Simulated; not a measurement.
# Run report: Mo16S31 (charge +1), single-point calculation (part 3 of 3)

The same run, continued: Mo16S31 (defect cell, 47 atoms in the cell, total charge +1); DFT PBE, scalar-relativistic, plane waves, PAW, spin-polarised; cutoff 420 eV, 2×1×1 k-mesh, Gaussian smearing of 0.05 eV, collinear spins. The structure derives from an entry of the Crystallography Open Database.

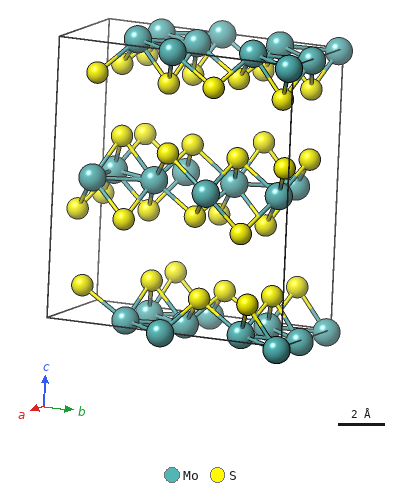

Fig. 1: The structure as given in the input (ball-and-stick view of the cell of the calculation, seen slightly off an axis). An atom can appear more than once, as a periodic image.

**Output, continued**
```
  k-point 0 ↑: bands = ["-51.2065", "-51.2022", "-50.9050", "-50.8395", "-50.8315", "-50.7540", "-50.7179", "-50.7031", "-50.7010", "-50.6755", "-50.6448", "-50.6254", "-50.6131", "-50.5940", "-50.4859", "-50.4742", "-25.4563", "-25.4304", "-25.3856", "-25.3542", "-25.3241", "-25.3086", "-25.2624", "-25.2481", "-25.2402", "-25.1781", "-25.1608", "-25.1502", "-25.1251", "-25.1065", "-25.0461", "-25.0117", "-25.0114", "-24.9970", "-24.9797", "-24.9529", "-24.9505", "-24.9221", "-24.8438", "-24.8398",
      "-24.8313", "-24.8181", "-24.8033", "-24.7897", "-24.7872", "-24.7659", "-24.7590", "-24.7453", "-24.7380", "-24.7210", "-24.7164", "-24.6983", "-24.6941", "-24.6054", "-24.5987", "-24.5691", "-24.5322", "-24.5152", "-24.4928", "-24.4667", "-24.4609", "-24.4485", "-24.4421", "-24.4046", "-4.1045", "-3.7484", "-3.3491", "-3.1444", "-3.0858", "-3.0119", "-2.9736", "-2.7072", "-2.6099", "-2.5678", "-2.5006", "-2.4961", "-2.4154", "-2.3930", "-2.3531", "-2.2503",
      "-2.2437", "-2.1833", "-2.1523", "-2.1241", "-2.1003", "-1.9878", "-1.9504", "-1.8028", "-1.7919", "-1.7750", "-1.7103", "-1.6207", "-1.5769", "-1.5287", "-1.3984", "3.8048", "3.9695", "4.0063", "4.0638", "4.1503", "4.1692", "4.2086", "4.5507", "4.7376", "4.8114", "4.8532", "4.9446", "5.0691", "5.1190", "5.1595", "5.1960", "5.2066", "5.3144", "5.3472", "5.3590", "5.4284", "5.5026", "5.5213", "5.5813", "5.6332",
      "5.6520", "5.7413", "5.7944", "5.9058", "5.9651", "6.0622", "6.1238", "6.1447", "6.2343", "6.2730", "6.3019", "6.4018", "6.4695", "6.4925", "6.4996", "6.5813", "6.6319", "6.6675", "6.7239", "6.7690", "6.7938", "6.8041", "6.8605", "6.9320", "6.9981", "7.0180", "7.1048", "7.1345", "7.1836", "7.2585", "7.2825", "7.3128", "7.3317", "7.3746", "7.3942", "7.4047", "7.4651", "7.4928", "7.5770", "7.6116",
      "7.6414", "7.7096", "7.7749", "7.8292", "7.8693", "7.9010", "7.9705", "8.0180", "8.0369", "8.0686", "8.3556", "8.3801", "8.4271", "8.5867", "8.6624", "8.7561", "8.7642", "8.8147", "8.8614", "8.9576", "8.9907", "9.0259", "9.0604", "9.0735", "9.1473", "9.1659", "9.2199", "9.2349", "9.2696", "9.3185", "9.3584", "9.3961", "9.4288", "9.4509", "9.4961", "9.6015", "9.7610", "9.7969", "10.0136", "10.0459",
      "10.0618", "10.0927", "10.1094", "10.2888", "10.4645", "10.6284", "10.6412", "10.7209", "10.7912", "10.8323", "10.9073", "10.9730", "11.2779", "11.5861", "11.6747", "12.1259", "12.1407", "12.1930", "12.2284", "12.2804", "12.3638", "12.3911", "12.4261", "12.4522", "12.5349", "12.5817", "12.6039", "12.6863", "12.7622", "12.8317", "12.8451", "12.8814", "12.8958", "13.0038", "13.0350", "13.0469", "13.0941", "13.1914", "13.2445", "13.2581",
      "13.3196", "13.5118", "13.5646", "13.6122", "13.7301", "13.7847", "13.8396", "13.9227", "13.9306", "13.9357", "14.0322", "14.1052", "14.1309"]
  k-point 1 ↑: bands = ["-51.2063", "-51.2021", "-50.8936", "-50.8622", "-50.8209", "-50.7496", "-50.7173", "-50.7028", "-50.7003", "-50.6806", "-50.6439", "-50.6243", "-50.6146", "-50.5957", "-50.4868", "-50.4727", "-25.4158", "-25.4061", "-25.3561", "-25.3502", "-25.3050", "-25.2459", "-25.2394", "-25.2393", "-25.1984", "-25.1656", "-25.1496", "-25.1321", "-25.1177", "-25.0914", "-25.0395", "-25.0304", "-25.0230", "-25.0177", "-24.9889", "-24.9803", "-24.9746", "-24.9557", "-24.9025", "-24.8884",
      "-24.8206", "-24.8143", "-24.8088", "-24.8018", "-24.7999", "-24.7755", "-24.7618", "-24.7480", "-24.7436", "-24.7285", "-24.7228", "-24.7016", "-24.6675", "-24.6139", "-24.6086", "-24.5939", "-24.5435", "-24.5015", "-24.4968", "-24.4939", "-24.4752", "-24.4712", "-24.4104", "-24.3958", "-3.4395", "-3.4121", "-3.1378", "-3.1032", "-2.8871", "-2.8509", "-2.7948", "-2.7783", "-2.7188", "-2.7038", "-2.5670", "-2.5487", "-2.4727", "-2.4623", "-2.4361", "-2.4221",
      "-2.3856", "-2.3448", "-2.3382", "-2.3004", "-2.2180", "-2.1970", "-1.9904", "-1.9392", "-1.9101", "-1.8551", "-1.8127", "-1.7852", "-1.5834", "-1.5583", "-1.5521", "4.6057", "4.6321", "4.6900", "4.7585", "4.7800", "4.8438", "4.8657", "4.8823", "4.9068", "4.9293", "5.1457", "5.2067", "5.2179", "5.2518", "5.2778", "5.3096", "5.3668", "5.3771", "5.4670", "5.5289", "5.5441", "5.5982", "5.6257", "5.6456", "5.6537",
      "5.7194", "5.7546", "5.7672", "5.9614", "6.0243", "6.0486", "6.0626", "6.1308", "6.1521", "6.1557", "6.2540", "6.2964", "6.3178", "6.3446", "6.3918", "6.4184", "6.4868", "6.5201", "6.5832", "6.6012", "6.6206", "6.6643", "6.7238", "6.8441", "6.8581", "6.9258", "6.9366", "6.9445", "6.9644", "7.0069", "7.1129", "7.1836", "7.1988", "7.2106", "7.2865", "7.3335", "7.4121", "7.4684", "7.5167", "7.6023",
      "7.6329", "7.7200", "7.7267", "7.7818", "7.7964", "7.8574", "7.9095", "7.9473", "7.9565", "8.0248", "8.0942", "8.1107", "8.1448", "8.1870", "8.2659", "8.3489", "8.3685", "8.4325", "8.4509", "8.5176", "8.6077", "8.6152", "8.7372", "9.0061", "9.0810", "9.1342", "9.1719", "9.2581", "9.3387", "9.3484", "9.3922", "9.4637", "9.4743", "9.5851", "9.6305", "9.7042", "9.7460", "9.7791", "9.8140", "9.8961",
      "9.9294", "9.9868", "10.1093", "10.1422", "10.2525", "10.4159", "10.8306", "10.8761", "10.9598", "10.9756", "11.0555", "11.0971", "11.2757", "11.3392", "11.3555", "11.5339", "11.6707", "11.7259", "11.9907", "12.0116", "12.1087", "12.1434", "12.1824", "12.3668", "12.4162", "12.5573", "12.6171", "12.6562", "12.6676", "12.7472", "12.7615", "12.8017", "12.8463", "12.9707", "12.9873", "13.0765", "13.1291", "13.1486", "13.2131", "13.2428",
      "13.2863", "13.3876", "13.4252", "13.4744", "13.5044", "13.5440", "13.5673", "13.6056", "13.6121", "13.6459", "13.7164", "13.7628", "13.8234"]
  k-point 0 ↓: bands = ["-51.2065", "-51.2022", "-50.9050", "-50.8395", "-50.8315", "-50.7540", "-50.7179", "-50.7031", "-50.7010", "-50.6755", "-50.6448", "-50.6254", "-50.6131", "-50.5940", "-50.4859", "-50.4742", "-25.4563", "-25.4304", "-25.3856", "-25.3542", "-25.3241", "-25.3086", "-25.2624", "-25.2481", "-25.2402", "-25.1781", "-25.1608", "-25.1502", "-25.1251", "-25.1065", "-25.0461", "-25.0117", "-25.0114", "-24.9970", "-24.9797", "-24.9529", "-24.9505", "-24.9221", "-24.8438", "-24.8398",
      "-24.8313", "-24.8181", "-24.8033", "-24.7897", "-24.7872", "-24.7659", "-24.7590", "-24.7453", "-24.7380", "-24.7210", "-24.7164", "-24.6983", "-24.6941", "-24.6054", "-24.5987", "-24.5691", "-24.5322", "-24.5152", "-24.4928", "-24.4667", "-24.4609", "-24.4485", "-24.4421", "-24.4046", "-4.1045", "-3.7484", "-3.3491", "-3.1444", "-3.0858", "-3.0119", "-2.9736", "-2.7072", "-2.6099", "-2.5678", "-2.5006", "-2.4961", "-2.4154", "-2.3930", "-2.3531", "-2.2503",
      "-2.2437", "-2.1833", "-2.1523", "-2.1241", "-2.1003", "-1.9878", "-1.9504", "-1.8028", "-1.7919", "-1.7750", "-1.7103", "-1.6207", "-1.5769", "-1.5287", "-1.3984", "3.8048", "3.9695", "4.0063", "4.0638", "4.1503", "4.1692", "4.2086", "4.5507", "4.7376", "4.8114", "4.8532", "4.9446", "5.0691", "5.1190", "5.1595", "5.1960", "5.2066", "5.3144", "5.3472", "5.3590", "5.4284", "5.5026", "5.5213", "5.5813", "5.6332",
      "5.6520", "5.7413", "5.7944", "5.9058", "5.9651", "6.0622", "6.1238", "6.1447", "6.2343", "6.2730", "6.3019", "6.4018", "6.4695", "6.4925", "6.4996", "6.5813", "6.6319", "6.6675", "6.7239", "6.7690", "6.7938", "6.8041", "6.8605", "6.9320", "6.9981", "7.0180", "7.1048", "7.1345", "7.1836", "7.2585", "7.2825", "7.3128", "7.3317", "7.3746", "7.3942", "7.4047", "7.4651", "7.4928", "7.5770", "7.6116",
      "7.6414", "7.7096", "7.7749", "7.8292", "7.8693", "7.9010", "7.9705", "8.0180", "8.0369", "8.0686", "8.3556", "8.3801", "8.4271", "8.5867", "8.6624", "8.7561", "8.7642", "8.8147", "8.8614", "8.9576", "8.9907", "9.0259", "9.0604", "9.0735", "9.1473", "9.1659", "9.2199", "9.2349", "9.2696", "9.3185", "9.3584", "9.3961", "9.4288", "9.4509", "9.4961", "9.6015", "9.7610", "9.7969", "10.0136", "10.0459",
      "10.0618", "10.0927", "10.1094", "10.2888", "10.4645", "10.6284", "10.6412", "10.7209", "10.7912", "10.8323", "10.9073", "10.9730", "11.2779", "11.5861", "11.6747", "12.1259", "12.1407", "12.1930", "12.2284", "12.2804", "12.3638", "12.3911", "12.4261", "12.4522", "12.5349", "12.5817", "12.6039", "12.6863", "12.7622", "12.8317", "12.8451", "12.8814", "12.8958", "13.0038", "13.0350", "13.0469", "13.0941", "13.1914", "13.2445", "13.2581",
      "13.3196", "13.5118", "13.5646", "13.6122", "13.7301", "13.7847", "13.8396", "13.9227", "13.9306", "13.9357", "14.0322", "14.1052", "14.1309"]
  k-point 1 ↓: bands = ["-51.2063", "-51.2021", "-50.8936", "-50.8622", "-50.8209", "-50.7496", "-50.7173", "-50.7028", "-50.7003", "-50.6806", "-50.6439", "-50.6243", "-50.6146", "-50.5957", "-50.4868", "-50.4727", "-25.4158", "-25.4061", "-25.3561", "-25.3502", "-25.3050", "-25.2459", "-25.2394", "-25.2393", "-25.1984", "-25.1656", "-25.1496", "-25.1321", "-25.1177", "-25.0914", "-25.0395", "-25.0304", "-25.0230", "-25.0177", "-24.9889", "-24.9803", "-24.9746", "-24.9557", "-24.9025", "-24.8884",
      "-24.8206", "-24.8143", "-24.8088", "-24.8018", "-24.7999", "-24.7755", "-24.7618", "-24.7480", "-24.7436", "-24.7285", "-24.7228", "-24.7016", "-24.6675", "-24.6139", "-24.6086", "-24.5939", "-24.5435", "-24.5015", "-24.4968", "-24.4939", "-24.4752", "-24.4712", "-24.4104", "-24.3958", "-3.4395", "-3.4121", "-3.1378", "-3.1032", "-2.8871", "-2.8509", "-2.7948", "-2.7783", "-2.7188", "-2.7038", "-2.5670", "-2.5487", "-2.4727", "-2.4623", "-2.4361", "-2.4221",
      "-2.3856", "-2.3448", "-2.3382", "-2.3004", "-2.2180", "-2.1970", "-1.9904", "-1.9392", "-1.9101", "-1.8551", "-1.8127", "-1.7852", "-1.5834", "-1.5583", "-1.5521", "4.6057", "4.6321", "4.6900", "4.7585", "4.7800", "4.8438", "4.8657", "4.8823", "4.9068", "4.9293", "5.1457", "5.2067", "5.2179", "5.2518", "5.2778", "5.3096", "5.3668", "5.3771", "5.4670", "5.5289", "5.5441", "5.5982", "5.6257", "5.6456", "5.6537",
      "5.7194", "5.7546", "5.7672", "5.9614", "6.0243", "6.0486", "6.0626", "6.1308", "6.1521", "6.1557", "6.2540", "6.2964", "6.3178", "6.3446", "6.3918", "6.4184", "6.4868", "6.5201", "6.5832", "6.6012", "6.6206", "6.6643", "6.7238", "6.8441", "6.8581", "6.9258", "6.9366", "6.9445", "6.9644", "7.0069", "7.1129", "7.1836", "7.1988", "7.2106", "7.2865", "7.3335", "7.4121", "7.4684", "7.5167", "7.6023",
      "7.6329", "7.7200", "7.7267", "7.7818", "7.7964", "7.8574", "7.9095", "7.9473", "7.9565", "8.0248", "8.0942", "8.1107", "8.1448", "8.1870", "8.2659", "8.3489", "8.3685", "8.4325", "8.4509", "8.5176", "8.6077", "8.6152", "8.7372", "9.0061", "9.0810", "9.1342", "9.1719", "9.2581", "9.3387", "9.3484", "9.3922", "9.4637", "9.4743", "9.5851", "9.6305", "9.7042", "9.7460", "9.7791", "9.8140", "9.8961",
      "9.9294", "9.9868", "10.1093", "10.1422", "10.2525", "10.4159", "10.8306", "10.8761", "10.9598", "10.9756", "11.0555", "11.0971", "11.2757", "11.3392", "11.3555", "11.5339", "11.6707", "11.7259", "11.9907", "12.0116", "12.1087", "12.1434", "12.1824", "12.3668", "12.4162", "12.5573", "12.6171", "12.6562", "12.6676", "12.7472", "12.7615", "12.8017", "12.8463", "12.9707", "12.9873", "13.0765", "13.1291", "13.1486", "13.2131", "13.2428",
      "13.2863", "13.3876", "13.4252", "13.4744", "13.5044", "13.5440", "13.5673", "13.6056", "13.6121", "13.6459", "13.7164", "13.7628", "13.8234"]
--- Löwdin populations: 47 sites ---
  site symbol       q [e]    m [muB]
     0     Mo     13.6458    -0.0000
     1     Mo     13.6469    -0.0000
     2     Mo     13.6093    -0.0000
     3     Mo     13.6348     0.0000
     4     Mo     13.5931    -0.0000
     5     Mo     13.6350    -0.0000
     6     Mo     13.6015    -0.0000
     7     Mo     13.6294    -0.0000
     8     Mo     13.6039    -0.0000
     9     Mo     13.5902     0.0000
    10     Mo     13.6343     0.0000
    11     Mo     13.6293    -0.0000
    12     Mo     13.6235     0.0000
    13     Mo     13.6266     0.0000
    14     Mo     13.6269     0.0000
    15     Mo     13.5871     0.0000
    16      S      6.1997     0.0000
    17      S      6.0541    -0.0000
    18      S      6.0380     0.0000
    19      S      6.0534    -0.0000
    20      S      6.0761     0.0000
    21      S      6.1185     0.0000
    22      S      6.0593     0.0000
    23      S      6.1458     0.0000
    24      S      6.0609     0.0000
    25      S      6.0102     0.0000
    26      S      6.0307    -0.0000
    27      S      6.0084     0.0000
    28      S      6.0788     0.0000
    29      S      6.0544     0.0000
    30      S      6.0551     0.0000
    31      S      6.2224     0.0000
    32      S      6.0045     0.0000
    33      S      6.0330     0.0000
    34      S      6.1481    -0.0000
    35      S      6.0255     0.0000
    36      S      6.1515    -0.0000
    37      S      6.2175     0.0000
    38      S      6.0123     0.0000
    39      S      6.0086     0.0000
    40      S      5.9664    -0.0000
    41      S      6.0385     0.0000
    42      S      6.1307    -0.0000
    43      S      6.0363     0.0000
    44      S      6.1324    -0.0000
    45      S      6.0548     0.0000
    46      S      5.9067     0.0000
  spilling = 0.007211 (of n_electrons = 409.000000)
--- Bader charges: 47 sites ---
  site symbol  charge [e]  shift [e]    m [muB]
     0     Mo      1.1241     0.0016     0.0000
     1     Mo      1.1269     0.0016     0.0000
     2     Mo      1.1988     0.0019     0.0000
     3     Mo      1.2230     0.0016     0.0000
     4     Mo      1.2705     0.0017     0.0000
     5     Mo      1.2231     0.0016     0.0000
     6     Mo      1.2570     0.0015     0.0000
     7     Mo      1.2501     0.0015     0.0000
     8     Mo      1.2573     0.0015     0.0000
     9     Mo      1.3346     0.0018     0.0000
    10     Mo      1.2065     0.0015     0.0000
    11     Mo      1.2293     0.0016     0.0000
    12     Mo      1.2399     0.0016     0.0000
    13     Mo      1.2339     0.0016     0.0000
    14     Mo      1.2542     0.0015     0.0000
    15     Mo      1.3381     0.0018     0.0000
    16      S     -0.6927     0.0005     0.0000
    17      S     -0.6085     0.0010     0.0000
    18      S     -0.5673     0.0011     0.0000
    19      S     -0.6123     0.0010     0.0000
    20      S     -0.6079     0.0007     0.0000
    21      S     -0.6346     0.0006     0.0000
    22      S     -0.6057     0.0008     0.0000
    23      S     -0.6368     0.0006     0.0000
    24      S     -0.6048     0.0008     0.0000
    25      S     -0.5802     0.0011     0.0000
    26      S     -0.5627     0.0011     0.0000
    27      S     -0.5839     0.0011     0.0000
    28      S     -0.6088     0.0007     0.0000
    29      S     -0.6011     0.0008     0.0000
    30      S     -0.5990     0.0008     0.0000
    31      S     -0.6679     0.0005     0.0000
    32      S     -0.5690     0.0010     0.0000
    33      S     -0.5929     0.0009     0.0000
    34      S     -0.6881     0.0007     0.0000
    35      S     -0.5841     0.0009     0.0000
    36      S     -0.6884     0.0007     0.0000
    37      S     -0.6582     0.0005     0.0000
    38      S     -0.5652     0.0011     0.0000
    39      S     -0.5708     0.0010     0.0000
    40      S     -0.5297     0.0011     0.0000
    41      S     -0.5948     0.0009     0.0000
    42      S     -0.6227     0.0005     0.0000
    43      S     -0.5939     0.0009     0.0000
    44      S     -0.6223     0.0005     0.0000
    45      S     -0.6163     0.0011     0.0000
    46      S     -0.4969     0.0013     0.0000
  estimated error of the sums over rays = 7.6e-4 e
```

**Summary**

| quantity | value |
| --- | --- |
| outcome | converged |
| electrons treated | 409 |
| free energy | −107300.1163 eV |
| Fermi energy | 10.353 eV |
| gap on the k-point mesh | none (metallic) |
| net moment of the cell | 0.00 μB |
| integrated absolute moment | 0.00 μB |
| largest force (length of the vector) | 0.348 eV/Å |
| hardware | 4 threads of Arm Neoverse N1, 98 GiB of memory available, shared host |
| wall time | 7.6 min (CPU time 30 min) |
| peak memory | 3.8 GiB |

**Notes**

The program warns: starting moments were lost or changed. The cell is charged and computed with a neutralising background, so its energy and pressure depend on the cell and aren't those of a real crystal. The k-point mesh may be coarse for a cell of this size, so the results may not be converged.
